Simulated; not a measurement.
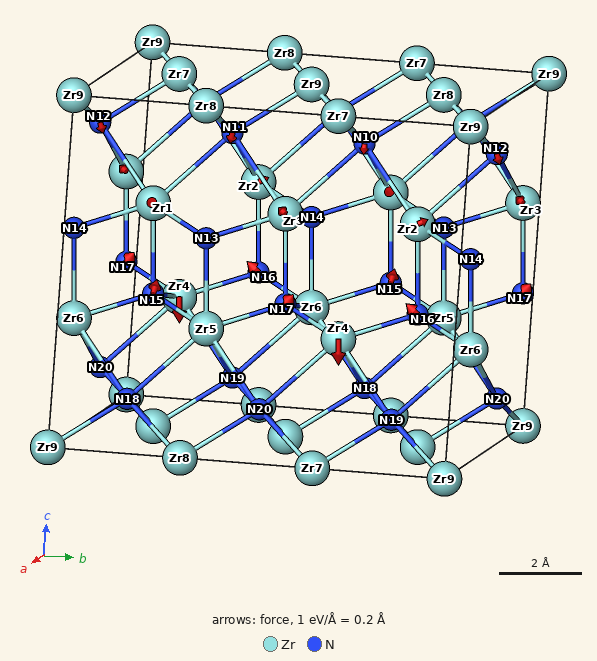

Starting geometry of a defect cell of composition Zr₉N₁₁ (cell charge +3) with the computed forces as red arrows. Style: ball-and-stick. Shown: the conventional cell (2 times the calculation's cell), slightly off an axis. Lengths and directions refer to the drawn axes.

Case: N vacancy, atoms relaxed.

The calculation used DFT PBE, scalar-relativistic, plane waves, PAW.

Input file:
```yaml
crystal:
  lattice:
    - [0.0, -5.9619910123, 0.0]
    - [5.1632356738, -2.9809955061, 0.0]
    - [0.0, -1.9873303374, 8.4679891808]
  atoms:
    - { symbol: Zr, position: [0.444557327, 0.6666666667, 0.666328019] }
    - { symbol: Zr, position: [0.1112239937, 0.3333333333, 0.666328019] }
    - { symbol: Zr, position: [0.7778906603, 1.0, 0.666328019] }
    - { symbol: Zr, position: [0.8887760063, 0.6666666667, 0.333671981] }
    - { symbol: Zr, position: [0.555442673, 0.3333333333, 0.333671981] }
    - { symbol: Zr, position: [0.2221093397, 0.0, 0.333671981] }
    - { symbol: Zr, position: [0.6666666667, 0.6666666667, 0.0] }
    - { symbol: Zr, position: [0.3333333333, 0.3333333333, 0.0] }
    - { symbol: Zr, position: [1.0, 0.0, 0.0] }
    - { symbol: "N", position: [0.0448424101, 0.6666666667, 0.8654727696] }
    - { symbol: "N", position: [0.7115090768, 0.3333333333, 0.8654727696] }
    - { symbol: "N", position: [0.3781757435, 0.0, 0.8654727696] }
    - { symbol: "N", position: [0.4654476829, 0.3333333333, 0.6036569514] }
    - { symbol: "N", position: [0.1321143495, 0.0, 0.6036569514] }
    - { symbol: "N", position: [0.5345523171, 0.6666666667, 0.3963430486] }
    - { symbol: "N", position: [0.2012189838, 0.3333333333, 0.3963430486] }
    - { symbol: "N", position: [0.8678856505, 0.0, 0.3963430486] }
    - { symbol: "N", position: [0.2884909232, 0.6666666667, 0.1345272304] }
    - { symbol: "N", position: [0.9551575899, 0.3333333333, 0.1345272304] }
    - { symbol: "N", position: [0.6218242565, 1.0, 0.1345272304] }
total_charge: 3
basis:
  ecutwfc: 420
kpoints:
  mp_grid: { grid: [4, 4, 4] }
hamiltonian:
  xc: pbe
scf:
  occupations: { method: gaussian, width: 0.05 }
output:
  forces: true
  stress: true
  eigenvalues: true
  write_density: true
  write_potential: true
  elf: true
  volumetric_format: npy
relax:
  adjacent_minimum: "off"
  f_tol: 0.02
  max_steps: 50
```

Launched with:
```bash
dft run input.yaml --threads 4 --pin off --max-ram 9216MiB --backend cpu --events-out ev --progress --plain --runs-dir out
```

Question: Is this structure relaxed? If not, where do the atoms go?

Answer: It isn't relaxed: the largest force vector, on Zr4, is 3.43 eV/Å. The final displacements follow the starting forces only in part (cosine between the two patterns 0.80). After 5 accepted moves (6 points after the start) the energy has fallen by 2.110 eV per cell of the calculation. The largest force component goes from 3.4 to 0.019 eV/Å. The line search rejected the trial step at point 5 of the run, counted from 0. The atom that moves furthest is N10 (0.29 Å along [1 0 −2]). Largest moves by element: N 0.29 Å, Zr 0.25 Å. The cell doesn't change. Near-neighbour distances that change, for instance: Zr1–Zr4 3.447 → 3.793 Å, Zr2–Zr4 3.447 → 3.778 Å, Zr8–N10 2.291 → 2.583 Å, Zr5–Zr7 3.454 → 3.680 Å. Bond angles that change, for instance: Zr2–N16–Zr4 105.0° → 123.6°, N16–Zr4–N20 154.6° → 169.9°, Zr2–N10–Zr3 82.7° → 97.8°.

Limits of the set-up: the periodic images lie only 6.0 Å apart, so the values are limited by the cell's size; the cell is charged, on a uniform background, and energies carry no finite-size correction.

Timing: the PBE relaxation behind this (20 atoms in its input) took 2.2 min (wall time) on 4 threads of Intel Xeon Platinum 8259CL (Skylake/Cascade Lake), with a peak memory of 1.2 GiB. The host was shared, so the time is rough. The program was a development build.
